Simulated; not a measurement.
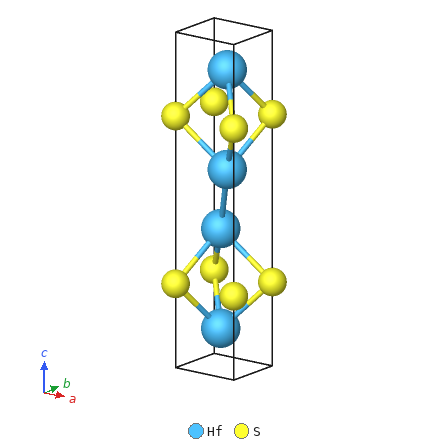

System: a slab cut from Hf₂S (slab content Hf₆S₃), space group P6_3/mmc (No. 194). The picture shows the bulk cell.

Structure:
```xyz
6
Lattice="3.3465 0.0000 0.0000 -1.6733 2.8982 0.0000 0.0000 0.0000 11.6642" Properties=species:S:1:pos:R:3 pbc="T T T"
Hf    1.6733    0.9661   10.4817
Hf    0.0000    1.9321    4.6496
Hf    1.6733    0.9661    7.0147
Hf    0.0000    1.9321    1.1825
S     0.0000    0.0000    8.7482
S     0.0000    0.0000    2.9161
```

One of the inputs:
```
crystal:
  lattice:
    - [3.3465310227, 0.0, 0.0]
    - [-1.6732655113, 2.8981808802, 0.0]
    - [0.0, 0.0, 30.131258129]
  atoms:
    - { symbol: Hf, position: [0.3333333333, 0.6666666667, 0.2489109472] }
    - { symbol: S, position: [0.0, 0.0, 0.3064429337] }
    - { symbol: Hf, position: [0.3333333333, 0.6666666667, 0.3639749203] }
    - { symbol: Hf, position: [0.6666666667, 0.3333333333, 0.4424680134] }
    - { symbol: S, position: [0.0, 0.0, 0.5] }
    - { symbol: Hf, position: [0.6666666667, 0.3333333333, 0.5575319866] }
    - { symbol: Hf, position: [0.3333333333, 0.6666666667, 0.6360250797] }
    - { symbol: S, position: [0.0, 0.0, 0.6935570663] }
    - { symbol: Hf, position: [0.3333333333, 0.6666666667, 0.7510890528] }
basis:
  ecutwfc: 420
kpoints:
  mp_grid: { grid: [12, 12, 1] }
hamiltonian:
  xc: pbesol
scf:
  occupations: { method: gaussian, width: 0.1 }
output:
  forces: true
  eigenvalues: true
relax:
  adjacent_minimum: "off"
  f_tol: 0.02
  max_steps: 60
efield:
  axis: 3
  dipole_correction: true
  ramp_width: 0.04
```

Command:
```bash
dft run input.yaml --threads 1 --pin off --max-ram 2560MiB --backend cpu --events-out ev --progress --plain --runs-dir out
```

How it was computed, with an electronic-structure code: spacing and rumpling of the atomic planes of a slab cut from the relaxed bulk cell along the Miller plane (conventional indices), bottom to top, after all atoms relax, plane waves with PAW datasets, Γ-centred k mesh. Level: PBEsol, no spin polarisation.

```
                               setting             value
space group in which the indices count               194
                        Miller index h                 0
                        Miller index k                 0
                        Miller index l                 1
                             top plane                Hf
                          bottom plane                Hf
                                planes                 9
                          surface cell            (1, 1)
                 slab thickness as cut           15.13 Å
                                vacuum              15 Å
                          surface area          9.699 Å²
                             surface a           3.347 Å
                             surface b           3.347 Å
                         surface angle             120 °
                            slab atoms                 9
                           wave cutoff            420 eV
                                k mesh           12×12×1
                           occupations          Gaussian
                        smearing width            0.1 eV
                              boundary  dipole corrected
```

What does the calculation give for the spacing change of each pair of planes? The cases: 1–2; 2–3; 3–4; 4–5; 5–6; 6–7; 7–8; 8–9.

The least value, −0.048 Å, is that of 1–2 and 8–9, and the largest, 0.014 Å, that of 3–4 and 6–7.

```tsv
pair of planes	spacing change (Å)	spacing to next (Å)	content of the two planes
1–2	-0.048	1.686	Hf and S
2–3	-0.015	1.719	S and Hf
3–4	0.014	2.379	Hf and Hf
4–5	-0.003	1.731	Hf and S
5–6	-0.003	1.731	S and Hf
6–7	0.014	2.379	Hf and Hf
7–8	-0.015	1.719	Hf and S
8–9	-0.048	1.686	S and Hf
```

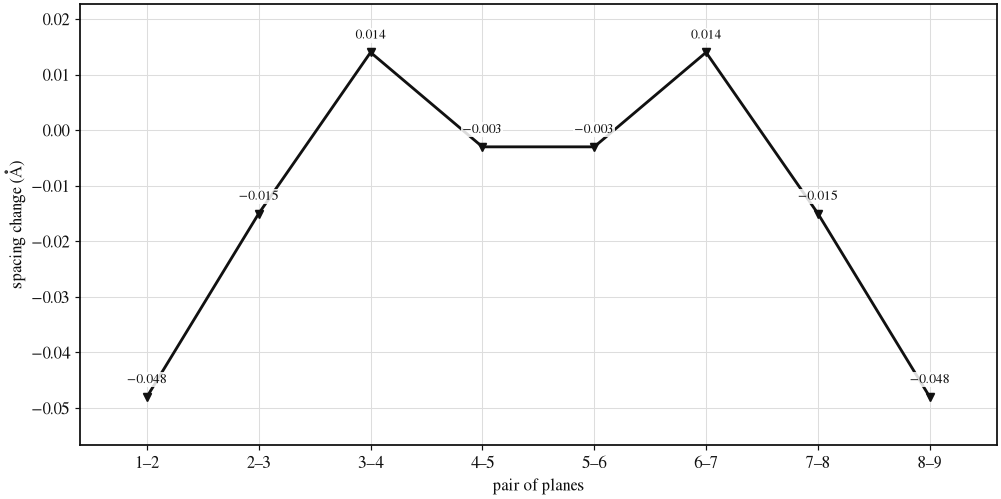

Note: xc potential rough in thin density.

Wall times, where recorded: PBEsol single point (2 runs, 6 to 9 atoms), 43 s to 2.8 min each; PBEsol relaxation (9 atoms), 7.8 min. They ran on one thread of Intel Xeon at 2.5 GHz (Skylake/Cascade Lake). This isn't a like-for-like benchmark. The hosts were shared, and the program was a development build.
